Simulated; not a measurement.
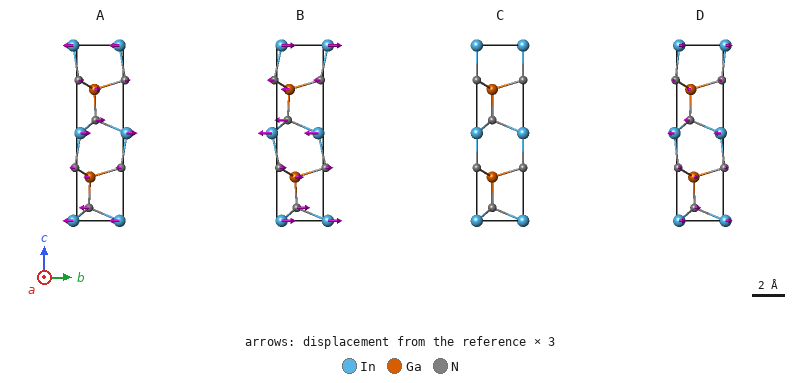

Solid InGaN₂ (P3m1): a normal mode of wave vector (0, 0, 1/2) of the primitive cell, folded into a doubled cell, (one arbitrary combination within a set of 2 degenerate modes) is frozen in with the cell fixed, the amplitude being the largest displacement of an atom. Style: ball-and-stick. Shown: the cell of the calculation, repeated 1 × 1 × 1 with one cell outlined, along the a axis. Purple arrows: displacements from the reference.

Computed with DFT PBEsol, scalar-relativistic, plane waves, PAW. (plane-wave cutoff 420 eV; k-point mesh 12 × 12 × 4; occupations gaussian; smearing width 0.03 eV; no spin polarisation). Energies (free energies at the smearing named) are counted from the relaxed crystal.

> Order these geometries by energy, lowest first.

Lowest first: C (the amplitude 0.00 Å, 0.0 meV/cell), D (the amplitude −0.15 Å, 56.1 meV/cell), A (the amplitude 0.225 Å, 127.4 meV/cell), B (the amplitude −0.30 Å, 229.0 meV/cell). Over the whole scan: the harmonic wavenumber of the mode is 65 cm⁻¹, a stable vibration. The lowest computed point lies at the amplitude 0.00 Å (0.0 meV/cell). The well is symmetric.

Wall-clock times, where recorded: PBEsol single point (9 runs, 8 atoms), 22 to 41 s each; PBEsol phonon run, 4.8 min. They ran on 2 threads of Arm Neoverse V1. Each time covers all that its run computed. The hosts were shared, and the program was a development build.
